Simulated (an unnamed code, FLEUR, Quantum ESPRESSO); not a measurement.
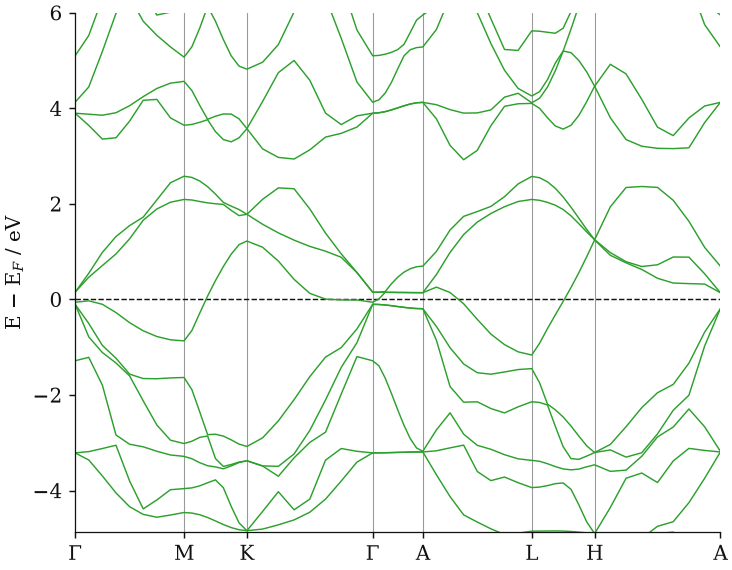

Band structure. Energies are counted from the Fermi level. The path runs straight from each named point to the next.

Which of these calculations gave it?
A. CdI2-type TaSe₂, space group P-3m1, 3 atoms in the cell (a = 3.510 Å, c = 6.600 Å (hexagonal axes)); PBEsol
B. fcc Al, space group Fm-3m (No. 225), 1 atom in the primitive cell (cubic a = 4.050 Å); PBE
C. rocksalt TaN, space group Fm-3m, 2 atoms in the primitive cell (cubic a = 4.423 Å); LDA

A. A metal: bands cross the Fermi level along this path. At K the nearest levels lie 3.08 eV below and 1.22 eV above the Fermi level. A hexagonal (primitive) lattice: the path Γ–M–K–Γ–A–L–H–A runs through the special points of its Brillouin zone.

Computed with the unnamed code: PBEsol, all-electron LAPW, inner shells corrected to Dirac's equation, no spin polarisation, no spin-orbit coupling, 9×9×4 k mesh, Fermi-Dirac smearing of 0.05 eV.

Spin-orbit coupling is left out, which matters for Ta and Se. The cell is a database's computed one. Bands are joined in order of energy, so crossings between the computed points show as kinks or gaps.

Run times: 3 timed runs behind this needed 17 to 51 s of wall time each, on 1 to 2 threads of Arm Neoverse V1 or Intel Xeon at 2.5 GHz (Skylake/Cascade Lake). The hosts were shared, so the times are rough. The unnamed code was a development build.
